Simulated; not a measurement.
**Two runs on AlRu**

System: AlRu (R-3m, 2 atoms in the cell).
Method of run 1: DFT PBE, scalar-relativistic, plane waves, PAW, no spin polarisation.

The structure derives from an entry of the Crystallography Open Database. Text and figures count atoms from 1; the logs count them from 0 in places.

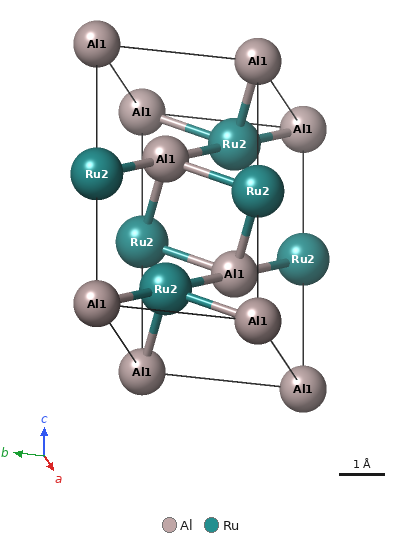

Figure 1. The input geometry (ball-and-stick view of the cell 3 times as large as that of the calculation, set on its symmetry axes, seen at an oblique angle; atoms are numbered from 1 in the order of the input). An atom can appear more than once, as a periodic image.

Input, run 1:
```yaml
crystal:
  lattice:
    - [3.0324730129, 0.3646081922, 0.3646081922]
    - [0.3646081922, 3.0324730129, 0.3646081922]
    - [0.3646081922, 0.3646081922, 3.0324730129]
  atoms:
    - { symbol: Al, position: [0.0, 0.0, 0.0] }
    - { symbol: Ru, position: [0.5, 0.5, 0.5] }
basis:
  ecutwfc: 420
kpoints:
  mp_grid: { grid: [18, 18, 18] }
hamiltonian:
  xc: pbe
scf:
  occupations: { method: gaussian, width: 0.15 }
output:
  forces: true
  stress: true
  eigenvalues: true
  write_density: true
  write_potential: true
  elf: true
  volumetric_format: npy
```

Command:
```bash
dft run input.yaml --threads 1 --pin off --max-ram 2560MiB --backend cpu --events-out ev --progress --plain --runs-dir out
```

Hardware: 1 thread of Intel Xeon (Sapphire Rapids), 32 GiB of memory available, shared host.

Output, shortened to warnings, some set-up lines, iterations and results (run 1):
```
Basis set: ecut = 420 eV, 523 PW (Γ), exchange–correlation on 48×48×48 points (8 copies of the dense FFT grid, shifted against one another)
Symmetry: 12 space group operations
k-points: 580 of 5832
Initial density: superposition of atomic densities (neutral atoms: chi_scale 0, normalization atom), corrected by the library's trained network
[...]
SCF iter   1: F=—  HF=-6416.538599 eV  |F-HF|=—  |Δ(HF+E_count)|=         —  Δρ=8.29e-3  dr2=1.16e-2  ethr=1.77e-3  ⟨swp⟩=5.0  Hψ=42864  notcnv=0
SCF iter   2: F=—  HF=-6416.536775 eV  |F-HF|=—  |Δ(HF+E_count)|=   1.82e-3  Δρ=4.45e-3  dr2=4.27e-3  ethr=6.12e-5  ⟨swp⟩=1.3  Hψ=12910  notcnv=0
SCF iter   3: F=—  HF=-6416.535803 eV  |F-HF|=—  |Δ(HF+E_count)|=   9.72e-4  Δρ=4.21e-4  dr2=2.31e-5  ethr=2.25e-5  ⟨swp⟩=2.3  Hψ=12365  notcnv=0
SCF iter   4: F=—  HF=-6416.535788 eV  |F-HF|=—  |Δ(HF+E_count)|=   1.49e-5  Δρ=1.38e-4  dr2=4.16e-6  ethr=1.22e-7  ⟨swp⟩=2.5  Hψ=13620  notcnv=0
SCF iter   5: F=-6416.535787 eV  HF=-6416.535787 eV  |F-HF|=6.23e-9  |Δ(HF+E_count)|=   7.74e-7  Δρ=1.72e-5  dr2=1.74e-8  ethr=2.19e-8  ⟨swp⟩=2.4  Hψ=11603  notcnv=0
SCF iter   6: F=-6416.535787 eV  HF=-6416.535787 eV  |F-HF|=2.18e-10  |Δ(HF+E_count)|=   6.78e-9  Δρ=2.01e-6  dr2=3.86e-10  ethr=9.17e-11  ⟨swp⟩=5.5  Hψ=44258  notcnv=0
SCF 1 converged in 6 iterations: F = -6416.535787 eV  dr2 = 3.86e-10
SCF converged after 6 iterations
Free energy (F): -6416.535787 eV
Harris-Foulkes:  -6416.535787 eV  (|F-HF|=2.18e-10)
Internal energy: -6416.519888 eV  (E = F + TS)
E sigma→0 (E₀):  -6416.527838 eV
Entropy (-TS):   -0.015899 eV (-7.949 meV/atom)
Fermi energy:    16.059113 eV
--- Per-component energies (eV) ---
  E_band       = -120.179736
  E_kinetic    = 546.869655
  E_local      = -1798.553306  (includes V_loc(G=0)·N_el)
  E_nonlocal   = 356.926445
  E_hartree    = 637.172676
  E_xc         = -232.883185
  E_vxc        = -271.529941  (∫ρ·V_xc dr)
  E_paw        = -3930.227677  (= ΣΔE_a)
  E_vpaw       = -228.238412  (= ΣTr[D̂ρ^β])
  E_aug_tail   = -0.000174  (compensation charges beyond the density's cutoff)
  E_ewald      = -1995.824322
  E_smearing   = -0.015899  (= −TS)
  E_closure    = 0.000000  (closes the sum)
  Σ components = -6416.535787   (vs F -6416.535787, Δ=0.00e0)
--- Forces (eV/Å), atoms counted from 1 ---
  atom   1  Al    -0.00000000     0.00000000    -0.00000000
  atom   2  Ru     0.00000000     0.00000000     0.00000000
  max |Σ_I F_I| component: 5.89e-29 eV/Å
--- Stress (GPa, compression-positive) ---
       16.852169     -11.265887     -11.265887
      -11.265887      16.852169     -11.265887
      -11.265887     -11.265887      16.852169
  P = ⅓ Tr σ = 16.8522 GPa (168.522 kbar)
```

The input of run 2 differs as follows (lines with − go, lines with + come):
```diff
-    - [3.0324730129, 0.3646081922, 0.3646081922]
-    - [0.3646081922, 3.0324730129, 0.3646081922]
-    - [0.3646081922, 0.3646081922, 3.0324730129]
+    - [3.0028836096, 0.1876802256, 0.1876802256]
+    - [0.1876802256, 3.0028836096, 0.1876802256]
+    - [0.1876802256, 0.1876802256, 3.0028836096]
```

Predict how the results change.

With the same functional and potentials, run 2 lies 289.3 meV per atom lower. The pressure goes from 16.85 to 8.00 GPa. The number of SCF iterations is the same. The plane waves at Γ go from 523 to 511.

Output, shortened to warnings, some set-up lines, iterations and results (run 2):
```
Basis set: ecut = 420 eV, 511 PW (Γ), exchange–correlation on 48×48×48 points (8 copies of the dense FFT grid, shifted against one another)
Symmetry: 12 space group operations
k-points: 580 of 5832
Initial density: superposition of atomic densities (neutral atoms: chi_scale 0, normalization atom), corrected by the library's trained network
[...]
SCF iter   1: F=—  HF=-6417.114653 eV  |F-HF|=—  |Δ(HF+E_count)|=         —  Δρ=1.90e-3  dr2=5.01e-4  ethr=1.77e-3  ⟨swp⟩=5.0  Hψ=41532  notcnv=0
SCF iter   2: F=—  HF=-6417.114483 eV  |F-HF|=—  |Δ(HF+E_count)|=   1.70e-4  Δρ=1.10e-3  dr2=2.24e-4  ethr=2.64e-6  ⟨swp⟩=2.0  Hψ=16310  notcnv=0
SCF iter   3: F=—  HF=-6417.114418 eV  |F-HF|=—  |Δ(HF+E_count)|=   6.46e-5  Δρ=1.66e-4  dr2=2.25e-6  ethr=1.18e-6  ⟨swp⟩=2.1  Hψ=13540  notcnv=0
SCF iter   4: F=—  HF=-6417.114397 eV  |F-HF|=—  |Δ(HF+E_count)|=   2.12e-5  Δρ=4.11e-5  dr2=2.89e-7  ethr=1.18e-8  ⟨swp⟩=2.0  Hψ=10670  notcnv=0
SCF iter   5: F=-6417.114397 eV  HF=-6417.114397 eV  |F-HF|=3.74e-8  |Δ(HF+E_count)|=   5.10e-8  Δρ=1.54e-5  dr2=3.98e-8  ethr=1.52e-9  ⟨swp⟩=2.0  Hψ=12977  notcnv=0
SCF iter   6: F=-6417.114397 eV  HF=-6417.114397 eV  |F-HF|=3.34e-9  |Δ(HF+E_count)|=   1.16e-8  Δρ=4.84e-6  dr2=3.48e-9  ethr=2.10e-10  ⟨swp⟩=5.3  Hψ=43425  notcnv=0
SCF 1 converged in 6 iterations: F = -6417.114397 eV  dr2 = 3.48e-9
SCF converged after 6 iterations
Free energy (F): -6417.114397 eV
Harris-Foulkes:  -6417.114397 eV  (|F-HF|=3.34e-9)
Internal energy: -6417.094967 eV  (E = F + TS)
E sigma→0 (E₀):  -6417.104682 eV
Entropy (-TS):   -0.019430 eV (-9.715 meV/atom)
Fermi energy:    16.064543 eV
--- Per-component energies (eV) ---
  E_band       = -119.970060
  E_kinetic    = 544.617853
  E_local      = -1799.136449  (includes V_loc(G=0)·N_el)
  E_nonlocal   = 355.428320
  E_hartree    = 638.766522
  E_xc         = -232.494647
  E_vxc        = -271.058290  (∫ρ·V_xc dr)
  E_paw        = -3929.578782  (= ΣΔE_a)
  E_vpaw       = -227.357139  (= ΣTr[D̂ρ^β])
  E_aug_tail   = -0.000176  (compensation charges beyond the density's cutoff)
  E_ewald      = -1994.697607
  E_smearing   = -0.019430  (= −TS)
  E_closure    = 0.000000  (closes the sum)
  Σ components = -6417.114397   (vs F -6417.114397, Δ=0.00e0)
--- Forces (eV/Å), atoms counted from 1 ---
  atom   1  Al     0.00000000     0.00000000     0.00000000
  atom   2  Ru     0.00000000     0.00000000     0.00000000
  max |Σ_I F_I| component: 5.51e-29 eV/Å
--- Stress (GPa, compression-positive) ---
        7.999761      -9.843017      -9.843017
       -9.843017       7.999761      -9.843017
       -9.843017      -9.843017       7.999761
  P = ⅓ Tr σ = 7.9998 GPa (79.998 kbar)
```

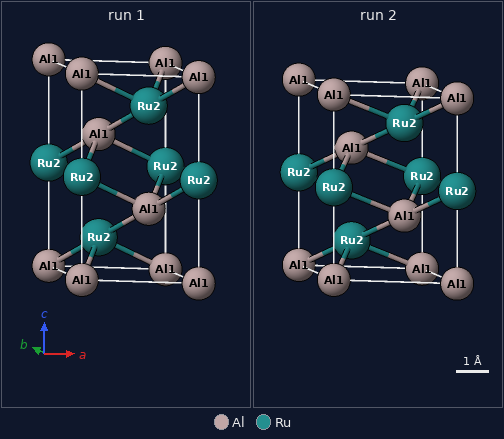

Figure 2. The two input geometries at one scale (ball-and-stick view of the cell 3 times as large as that of the calculation, set on its symmetry axes, seen slightly off an axis). The atoms keep their places relative to the cell (all moves are under 0.005 Å). The drawn cell changes at constant volume: a = b 3.773 → 3.981 Å (+5.5 %), c 6.515 → 5.851 Å (−10.2 %). Among the contacts that change: Al1–Ru2 2.434 → 2.497 Å.

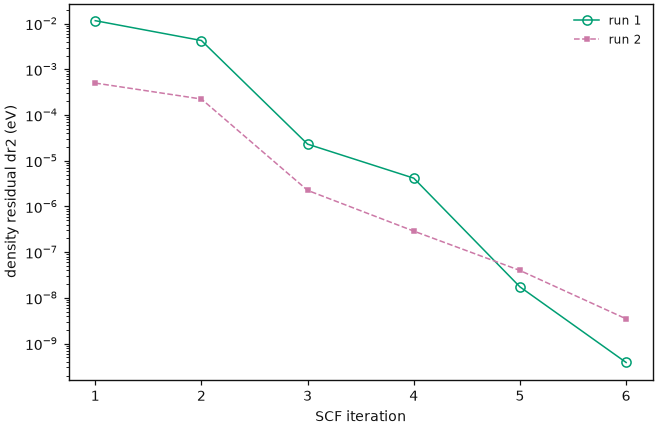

Figure 3. Convergence of the two runs: density residual dr2 against the SCF iteration. Run 1 takes 6 iterations in all, and run 2 takes 6.

The two runs side by side:

```csv
quantity,run 1,run 2
outcome,converged,converged
free energy per atom (eV),−3208.2679,−3208.5572
"energy per atom, smearing taken to zero (eV)",−3208.2639,−3208.5523
gap on the mesh (eV),0.00,0.00
pressure (GPa),16.85,8.00
largest force (eV/Å),0.000,0.000
SCF iterations,6,6
irreducible k-points,580,580
plane waves at Γ,523,511
wall time (shared host),9.2 s,9 s
```

For run 1: The cell is under a pressure of 16.9 GPa at this level, so it is not at its volume of zero pressure. For run 2: The cell is under a pressure of 8.0 GPa at this level, so it is not at its volume of zero pressure.
